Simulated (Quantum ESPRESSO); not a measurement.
## Single-point calculation, with input and output: SiC (part 2 of 2)

SiC (12 atoms in the cell); Kohn-Sham DFT of a periodic cell, PBEsol, GBRV 1.5 PBEsol, no spin polarisation (Quantum ESPRESSO 7.5); cutoff 612.26 eV, 10×10×2 k-mesh, fermi-dirac of 0.05 eV. The structure derives from an entry of the Crystallography Open Database.

Geometry of the input (Å; fractional positions):
```
3.0950  0.0000  0.0000
-1.5475  2.6803  0.0000
0.0000  0.0000  15.1700
Si 0.6667  0.3333  0.4583
Si 0.3333  0.6667  0.9583
Si 0.6667  0.3333  0.7917
Si 0.3333  0.6667  0.2917
Si 0.0000  0.0000  0.6250
Si 0.0000  0.0000  0.1250
C  0.6667  0.3333  0.3333
C  0.3333  0.6667  0.8333
C  0.6667  0.3333  0.6667
C  0.3333  0.6667  0.1667
C  0.0000  0.0000  0.5000
C  0.0000  0.0000  0.0000
```

## Output, continued
```
    -5.2738  -5.2738  -4.2399  -4.2399  -2.4770  -2.4770   1.9965   1.9965
     4.7818   4.7818   5.5760   5.5760   6.3033   6.3033   7.0688   7.0688
     7.2535   7.2535   7.9199   7.9199   8.4635   8.4635   8.7743   8.7743
    13.5428  13.5428  14.3337  14.3337  15.5394  15.5394  16.0649  16.0650
    16.9191

          k = 0.0000 0.3464 0.0000 (  4335 PWs)   bands (ev):

    -4.5814  -4.0982  -4.0466  -2.6809  -2.6435  -1.3800   1.8779   2.7886
     2.9903   3.7291   4.0446   4.0728   5.2130   5.2571   5.5116   6.5732
     6.9398   6.9854   7.1530   7.5936   7.9073   7.9449   8.3267   8.5680
    12.2774  12.4145  13.0997  13.7070  14.5441  14.7971  15.4259  15.5656
    16.4248

          k = 0.0000 0.3464-0.1020 (  4326 PWs)   bands (ev):

    -4.4532  -4.4532  -3.4590  -3.4590  -1.8219  -1.8219   2.2975   2.2975
     3.2924   3.2924   4.2526   4.2526   4.9494   4.9494   6.4667   6.4667
     6.6727   6.6727   7.4061   7.4061   8.0202   8.0202   8.3800   8.3800
    12.3613  12.3613  13.4392  13.4392  14.6956  14.6956  15.3663  15.3663
    16.5182

          k = 0.0000 0.4619 0.0000 (  4331 PWs)   bands (ev):

    -3.5148  -3.0912  -3.0213  -1.8966  -1.8523  -1.0114   1.3479   1.5257
     1.9475   2.4384   2.6123   3.7128   3.8025   5.3598   5.7271   6.1806
     6.4631   6.5642   6.6065   7.3578   7.5800   7.6151   7.9039   8.2852
    11.4754  11.6142  12.5472  13.1652  13.9804  14.1281  14.5992  15.0667
    15.7785

          k = 0.0000 0.4619-0.1020 (  4338 PWs)   bands (ev):

    -3.3987  -3.3987  -2.5222  -2.5222  -1.2761  -1.2761   1.4974   1.4974
     1.9587   1.9587   3.2780   3.2780   4.4230   4.4230   6.2840   6.2840
     6.3597   6.3597   7.0490   7.0490   7.5771   7.5771   8.0823   8.0823
    11.5415  11.5415  12.8107  12.8107  14.0893  14.0893  14.9110  14.9111
    16.0230

          k = 0.0000-0.5774 0.0000 (  4316 PWs)   bands (ev):

    -2.6422  -2.4778  -2.2798  -1.7673  -1.6301  -1.1563   0.8532   1.1616
     1.4444   1.4885   2.3862   2.6283   4.6505   4.8249   6.0444   6.2173
     6.3394   6.4329   6.4744   7.0123   7.4630   7.4975   7.5997   8.1817
    11.1999  11.3773  12.3541  13.0478  13.7336  13.7721  14.6308  14.6846
    15.6759

          k = 0.0000-0.5774-0.1020 (  4316 PWs)   bands (ev):

    -2.5841  -2.5841  -2.0712  -2.0712  -1.3205  -1.3205   0.8758   0.8758
     1.8116   1.8116   2.2133   2.2133   5.0804   5.0804   5.7976   5.7976
     6.1489   6.1489   6.9232   6.9232   7.5546   7.5546   7.9741   7.9741
    11.2357  11.2357  12.5786  12.5786  13.9364  13.9364  14.6550  14.6550
    15.9190

          k = 0.1000 0.1732 0.0000 (  4307 PWs)   bands (ev):

    -5.5753  -5.0686  -5.0228  -3.5685  -3.5353  -2.0993   1.1614   3.3391
     3.3674   6.0669   6.2033   6.2897   6.3159   6.5251   7.1628   7.4397
     7.5207   7.5636   7.8374   8.1057   8.1602   8.5630   8.7003   9.0064
    14.5534  14.6490  14.7917  15.0247  15.0449  15.6001  16.0100  16.1472
    16.3695

          k = 0.1000 0.1732-0.1020 (  4322 PWs)   bands (ev):

    -5.4421  -5.4421  -4.4021  -4.4021  -2.6212  -2.6212   1.8763   1.8763
     4.9693   4.9693   6.1528   6.1528   6.7912   6.7912   6.9979   6.9979
     7.5560   7.5560   8.1720   8.1720   8.3818   8.3818   8.8015   8.8015
    14.6007  14.6007  14.8872  14.8872  15.2642  15.2642  15.9855  15.9856
    16.6139

          k = 0.1000 0.2887 0.0000 (  4323 PWs)   bands (ev):

    -4.9063  -4.4135  -4.3644  -2.9620  -2.9262  -1.5901   1.7039   3.3161
     3.3775   4.4871   4.6568   4.8273   5.3841   5.5644   5.8311   6.5118
     6.7602   6.9751   7.2849   7.5207   7.5874   7.9851   8.2348   8.6444
    13.4642  13.5442  14.1090  14.4203  14.9551  15.3840  15.7072  16.3997
    16.6478

          k = 0.1000 0.2887-0.1020 (  4324 PWs)   bands (ev):

    -4.7761  -4.7761  -3.7632  -3.7632  -2.0654  -2.0654   2.2862   2.2862
     4.1107   4.1107   4.7880   4.7880   5.4703   5.4703   6.3151   6.3151
     6.7586   6.7586   7.2393   7.2393   7.8766   7.8766   8.5026   8.5026
    13.5226  13.5226  14.3061  14.3061  15.0867  15.0867  15.9041  15.9042
    16.6457

          k = 0.1000 0.4041 0.0000 (  4334 PWs)   bands (ev):

    -3.9509  -3.4921  -3.4343  -2.1671  -2.1278  -1.0576   1.9605   2.1296
     2.4209   3.1407   3.3401   3.6654   4.4254   5.2904   5.4915   5.7462
     6.0031   6.2488   6.6895   6.9366   7.3145   7.7801   7.8888   8.1268
    12.3289  12.6174  13.5237  13.8381  14.5728  14.8006  15.1213  15.3963
    16.1877

          k = 0.1000 0.4041-0.1020 (  4344 PWs)   bands (ev):

    -3.8278  -3.8278  -2.8828  -2.8828  -1.4127  -1.4127   2.0570   2.0570
     2.6192   2.6192   3.9351   3.9351   4.2949   4.2949   5.8399   5.8399
     6.3030   6.3030   6.8055   6.8055   7.3928   7.3928   8.0463   8.0463
    12.4978  12.4978  13.6558  13.6558  14.6252  14.6252  15.5055  15.5056
    16.1312

          k = 0.1000 0.5196 0.0000 (  4338 PWs)   bands (ev):

    -2.8587  -2.5328  -2.4262  -1.6495  -1.5714  -1.0436   1.0561   1.2900
     1.8014   1.8879   2.2841   3.1075   4.2468   5.1703   5.3852   5.7231
     5.8711   6.0753   6.2039   6.5860   7.1247   7.5551   7.6170   7.6419
    11.7211  12.1435  13.2318  13.5065  14.1927  14.2773  15.0413  15.2359
    15.6477

          k = 0.1000 0.5196-0.1020 (  4342 PWs)   bands (ev):

    -2.7621  -2.7621  -2.0663  -2.0663  -1.2163  -1.2163   1.1860   1.1860
     1.7970   1.7970   2.6613   2.6613   4.8312   4.8312   5.4575   5.4575
     5.8638   5.8638   6.6072   6.6072   7.1364   7.1364   7.7879   7.7879
    11.9071  11.9071  13.2897  13.2897  14.4257  14.4257  14.9132  14.9133
    16.0642

          k = 0.2000 0.3464 0.0000 (  4334 PWs)   bands (ev):

    -4.1016  -3.6338  -3.5790  -2.2750  -2.2367  -1.0962   2.1366   2.6787
     2.8483   3.5800   3.7523   3.9005   4.4560   4.9840   5.2558   5.7351
     5.7532   5.9034   6.1135   6.8474   6.9356   7.3639   7.9364   8.1836
    13.4843  13.6914  13.8450  14.1321  14.3594  15.7362  16.0442  16.4467
    16.5635

          k = 0.2000 0.3464-0.1020 (  4336 PWs)   bands (ev):

    -3.9767  -3.9767  -3.0140  -3.0140  -1.4821  -1.4821   2.3644   2.3644
     3.1853   3.1853   4.1045   4.1045   4.3706   4.3706   5.3758   5.3758
     6.1555   6.1555   6.6465   6.6465   6.8565   6.8565   8.1324   8.1324
    13.4648  13.4648  14.0174  14.0174  15.1364  15.1364  16.1469  16.1470
    16.7332

          k = 0.2000 0.4619 0.0000 (  4332 PWs)   bands (ev):

    -3.0676  -2.6670  -2.5974  -1.5737  -1.5432  -0.8776   1.6889   1.8740
     2.2122   2.4619   2.6549   3.4163   3.9773   4.3435   4.7494   5.0624
     5.1523   5.6081   5.9133   6.1496   6.5404   6.9560   7.5843   7.7628
    12.5195  13.1770  13.7767  13.9481  14.4586  15.4246  15.5403  16.0910
    16.4017

          k = 0.2000 0.4619-0.1020 (  4326 PWs)   bands (ev):

    -2.9568  -2.9568  -2.1352  -2.1352  -1.0708  -1.0708   1.8440   1.8440
     2.1480   2.1480   3.1126   3.1126   4.3809   4.3809   4.6858   4.6858
     5.3274   5.3274   6.0322   6.0322   6.9212   6.9212   7.6000   7.6000
    12.8205  12.8205  13.7074  13.7074  15.2326  15.2326  15.7983  15.7983
    16.5705

          k = 0.2000 0.5774 0.0000 (  4312 PWs)   bands (ev):

    -2.2092  -2.0700  -1.8983  -1.5013  -1.3937  -1.0892   1.3091   1.5350
     1.8238   1.8938   2.4096   2.8354   3.9577   4.0406   4.6903   4.7766
     5.2566   5.4010   5.4889   6.1603   6.7685   7.0384   7.0831   7.4971
    12.1500  12.8572  13.5461  14.2005  14.7680  15.0928  15.2395  16.0085
    16.2993

          k = 0.2000 0.5774-0.1020 (  4324 PWs)   bands (ev):

    -2.1589  -2.1589  -1.7323  -1.7323  -1.1879  -1.1879   1.3234   1.3234
     2.0982   2.0982   2.4306   2.4306   4.1310   4.1310   4.5275   4.5275
     5.4425   5.4425   5.9686   5.9686   6.5661   6.5661   7.4889   7.4889
    12.5965  12.5965  13.5439  13.5439  15.1527  15.1527  15.5285  15.5286
    16.6936

          k = 0.3000 0.5196 0.0000 (  4326 PWs)   bands (ev):

    -2.0750  -1.8276  -1.7412  -1.3085  -1.2735  -1.1479   1.7498   1.8365
     1.9612   1.9914   2.5555   2.6741   3.3272   3.5811   3.8903   4.3923
     5.0171   5.0574   5.3219   6.1103   6.4265   6.8845   7.1047   7.4723
    12.4654  12.9973  12.9995  14.1439  15.0123  15.5591  15.5592  16.1309
    17.0752

          k = 0.3000 0.5196-0.1020 (  4296 PWs)   bands (ev):

    -1.9986  -1.9986  -1.5106  -1.5106  -1.1784  -1.1784   1.7621   1.7621
     2.0794   2.0794   2.4653   2.4653   3.5679   3.5679   4.2181   4.2181
     4.6964   4.6964   5.9252   5.9252   6.8516   6.8516   7.0884   7.0884
    12.8512  12.8512  13.4503  13.4503  14.8574  14.8574  16.3274  16.3275
    17.5366

     the Fermi energy is    10.2449 ev

!    total energy              =    -126.44308352 Ry
     estimated scf accuracy    <          1.3E-09 Ry
     smearing contrib. (-TS)   =      -0.00000000 Ry
     internal energy E=F+TS    =    -126.44308352 Ry

     The total energy is F=E-TS. E is the sum of the following terms:
     one-electron contribution =      32.79675774 Ry
     hartree contribution      =      13.88668985 Ry
     xc contribution           =     -48.16580454 Ry
     ewald contribution        =    -124.96072657 Ry

     convergence has been achieved in  11 iterations

     Forces acting on atoms (cartesian axes, Ry/au):

     atom    1 type  1   force =    -0.00000000   -0.00000000    0.00212199
     atom    2 type  1   force =     0.00000000   -0.00000000    0.00212199
     atom    3 type  1   force =     0.00000000    0.00000000    0.00095358
     atom    4 type  1   force =     0.00000000   -0.00000000    0.00095358
     atom    5 type  1   force =     0.00000000    0.00000000    0.00175177
     atom    6 type  1   force =     0.00000000   -0.00000000    0.00175177
     atom    7 type  2   force =    -0.00000000    0.00000000   -0.00051341
     atom    8 type  2   force =    -0.00000000   -0.00000000   -0.00051341
     atom    9 type  2   force =    -0.00000000   -0.00000000    0.00126160
     atom   10 type  2   force =     0.00000000    0.00000000    0.00126160
     atom   11 type  2   force =     0.00000000    0.00000000   -0.00557554
     atom   12 type  2   force =    -0.00000000   -0.00000000   -0.00557554

     Total force =     0.009102     Total SCF correction =     0.000010

     Computing stress (Cartesian axis) and pressure

          total   stress  (Ry/bohr**3)                   (kbar)     P=      -32.19
  -0.00023638  -0.00000000  -0.00000000          -34.77       -0.00       -0.00
  -0.00000000  -0.00023638  -0.00000000           -0.00      -34.77       -0.00
   0.00000000   0.00000000  -0.00018377            0.00        0.00      -27.03

=------------------------------------------------------------------------------=
   JOB DONE.
=------------------------------------------------------------------------------=
```

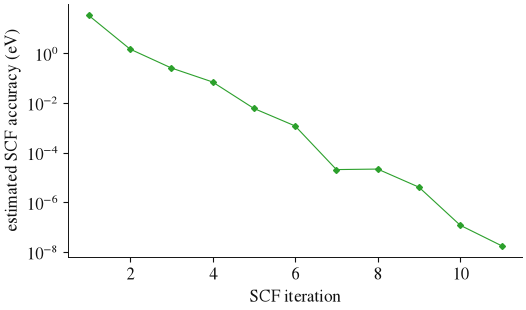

Convergence of the self-consistent field: estimated SCF accuracy against the iteration. The field takes 11 iterations in all.

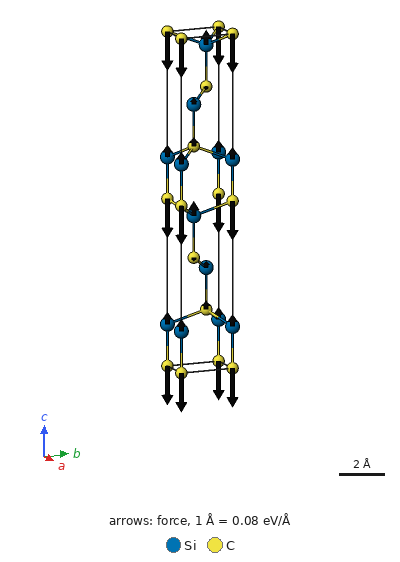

Forces on the atoms as black arrows (ball-and-stick view of the cell of the calculation, seen slightly off an axis). The largest act on C11, C12 (0.14 eV/Å); Si1, Si2 (0.05 eV/Å); Si5, Si6 (0.05 eV/Å). Atoms are counted from 1 in the order of the input and aren't labelled in the picture. The geometry is not a stationary point of this energy.

The PBEsol single point behind this (12 atoms in its input) took 1.7 min of wall time on one thread of Arm Neoverse V1. Command: `OMP_NUM_THREADS=1 pw.x -in pw.in > pw.out`. The host was shared with other jobs, which can slow a run.
